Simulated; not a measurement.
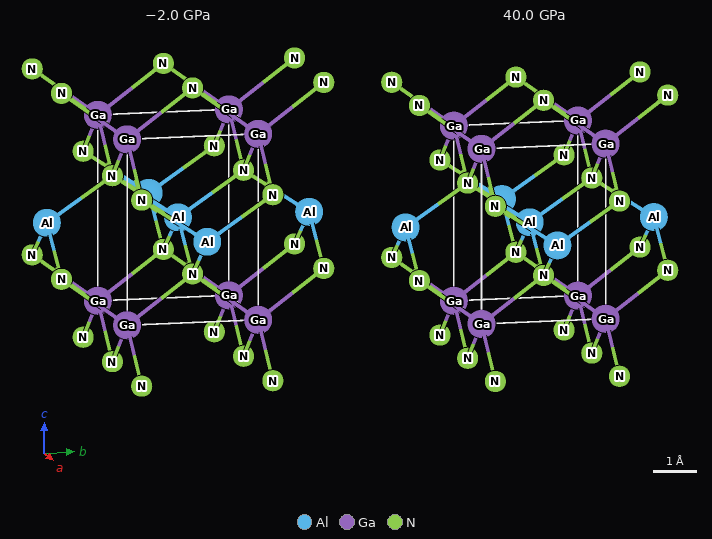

Crystalline AlGaN$_{2}$ (set up in P-4m2), relaxed (cell and atoms) at several target pressures. The picture shows the first and the last member. The picture is a ball-and-stick view of the cell of the calculation, seen slightly off an axis.

Computed with an electronic-structure code: DFT PBE, scalar-relativistic, plane waves, PAW. Settings: plane-wave cutoff 420 eV; k-point mesh 8 × 8 × 6; occupations gaussian; smearing width 0.02 eV; no spin polarisation; cell and atoms relaxed; force threshold 0.008 eV/Å.

| pressure (GPa) | volume (Å³/atom) | a (Å) | c (Å) | band gap (eV) |
| --- | --- | --- | --- | --- |
| −2.0 | 11.329 | 3.180 | 4.481 | 2.56 |
| 0.0 | 11.200 | 3.168 | 4.463 | 2.65 |
| 2.0 | 11.078 | 3.157 | 4.446 | 2.72 |
| 5.0 | 10.912 | 3.141 | 4.423 | 2.83 |
| 10.0 | 10.658 | 3.117 | 4.388 | 3.01 |
| 20.0 | ? | ? | ? | ? |
| 40.0 | 9.561 | 3.011 | 4.220 | 3.39 |

**Estimate the missing row from the others, and compare with the calculation.**

Murnaghan's form V = V₀(1 + B′P/B₀)^(−1/B′), with V₀ = 11.200 Å³ from the row at zero pressure, fits the other rows with B₀ = 182 GPa and B′ = 3.95 (largest miss 0.002 Å³). At 20.0 GPa it gives 11.200 × (1 + 3.95 × 20.0/182)^(−1/3.95) = 10.223 Å³ per atom. The calculation gives 10.229 Å³/atom (a = 3.076 Å, c = 4.324 Å). The estimate is 0.006 Å³/atom too low. For the gap a parabola through the rows 2.0, 5.0, 10.0 gives 3.36 eV, and the calculation 3.31 eV (semilocal gaps, lower than measured ones as a rule). From the first member to the last: Ga–N 1.976 → 1.868 Å, Al–N 1.915 → 1.809 Å.

The whole series:

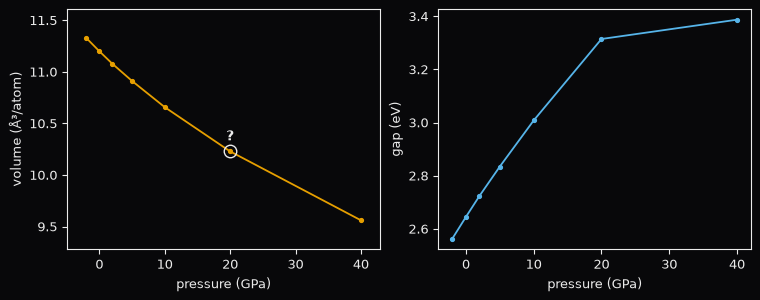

Time and hardware: 7 of the runs behind this (inputs of 4 atoms) took 16 to 32 s of wall time each (median 21 s), on one thread of Arm Neoverse V1 or Arm Neoverse V2. Of these: PBE cell relaxation, 29 s. Launch command: `dft run input.yaml --threads 1 --pin off --max-ram 2560MiB --backend cpu --events-out ev --progress --plain --runs-dir out`. The hosts were shared with other jobs. The program was a development build.
